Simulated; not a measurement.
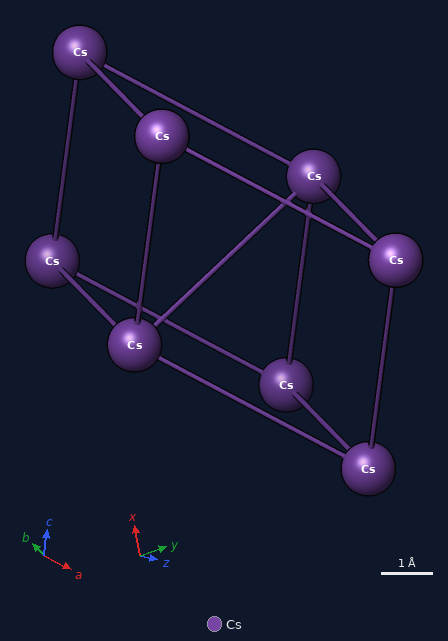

A scan of crystalline Cs (Im-3m): the cell is strained along y alone, with the atoms kept at their fractional coordinates. x, y and z are the Cartesian axes of the input. The picture shows the reference cell. Style: ball-and-stick. Shown: the cell of the calculation, slightly off an axis.

Method: DFT LDA, scalar-relativistic, plane waves, PAW. (plane-wave cutoff 420 eV; k-point mesh 12 × 12 × 12; occupations gaussian; smearing width 0.15 eV; no spin polarisation). Energies (free energies at the smearing named) are counted from the cell as listed in its source, which wasn't relaxed.

```xyz
1
Lattice="-3.0225 3.0225 3.0225 3.0225 -3.0225 3.0225 3.0225 3.0225 -3.0225" Properties=species:S:1:pos:R:3 pbc="T T T"
Cs    0.0000    0.0000    0.0000
```

What energies does the calculation give (the strain: −0.020, −0.015, −0.010, 0.000, 0.005, 0.010, 0.015, 0.020)?

Answer.
```csv
strain,ΔE (meV/atom)
−0.020,−3.60
−0.015,−2.74
−0.010,−1.86
0.000,0.00
0.005,0.97
0.010,1.96
0.015,2.98
0.020,4.02
```

The lowest computed point lies at the strain −0.02 (−3.60 meV/atom). The energy is still falling at the end of the range, so the minimum along this coordinate lies there or beyond. The end points stand at −3.60 meV/atom (−0.02) and 4.02 meV/atom (0.02). The curvature at zero strain, (1/V) d²E/dε², is about 1.5 GPa; it is C₂₂ with clamped ions. The distortion takes the space group from Im-3m to I4/mmm. At the strain −0.02 the cell of the drawing goes a 5.235 → 5.200 Å, b 5.235 → 5.200 Å, c 5.235 → 5.200 Å, α 109.5° → 108.9°, β 109.5° → 110.6°, γ 109.5° → 108.9°.

Cost: 8 of the runs behind this (LDA single point) needed 3.2 to 6.6 s of wall time each (median 5.5 s), on one thread (processor not recorded). Launch command: `dft run input.yaml --threads 1 --pin off --max-ram 1228MiB --backend cpu --events-out ev --progress --plain --runs-dir out`. The program was a development build.
